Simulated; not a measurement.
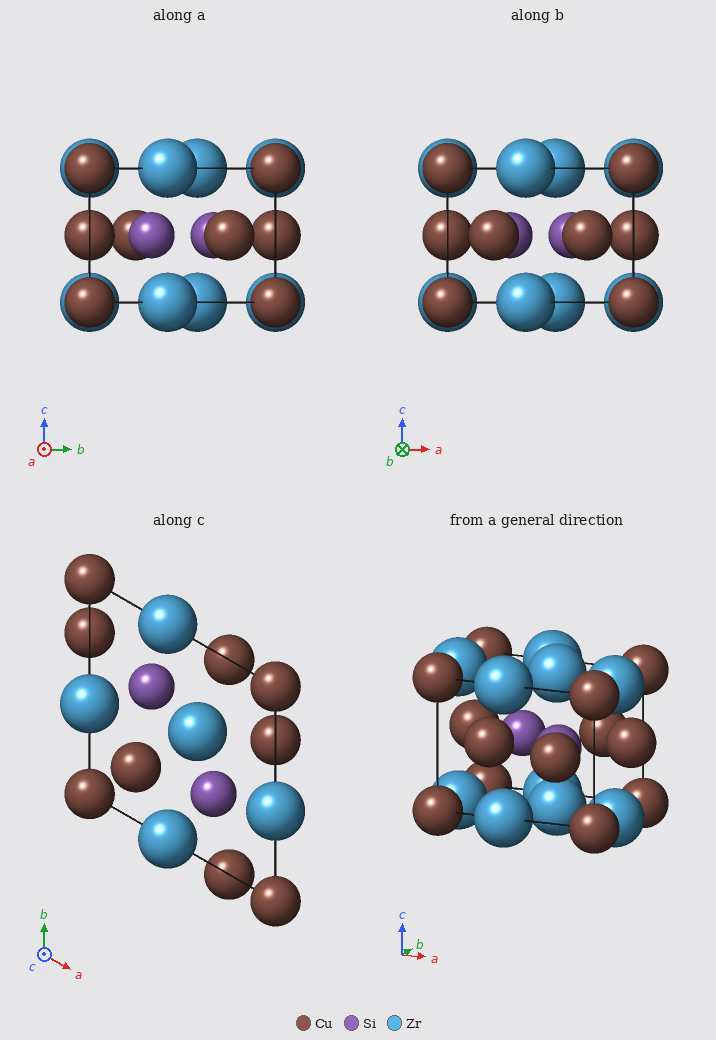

The figure gives a spheres-only picture of the atoms, viewed along the a axis, along the b axis, along the c axis and from a general direction. The outline marks the conventional unit cell.

Cell parameters: a = 6.349 Å, b = 6.349 Å, c = 3.966 Å, α = 90.00°, β = 90.00°, γ = 120.00°.

Q: Formula?

A: Zr3Cu4Si2. The cell holds 3 Zr, 4 Cu, 2 Si, counting shared atoms by their share.

Q: Which space group does it belong to?

A: P-62m (No. 189), with Cu on 1a, Cu on 3g, Si on 2d and Zr on 3f.

The picture shows a structure as deposited in the Crystallography Open Database, scaled to 98.9 % of the listed volume; the geometry isn't optimised. An electronic-structure calculation with the program was run on it.

The run behind this (9 atoms in its input) needed 2.5 min of wall time on one thread (processor not recorded). The program was a development build.
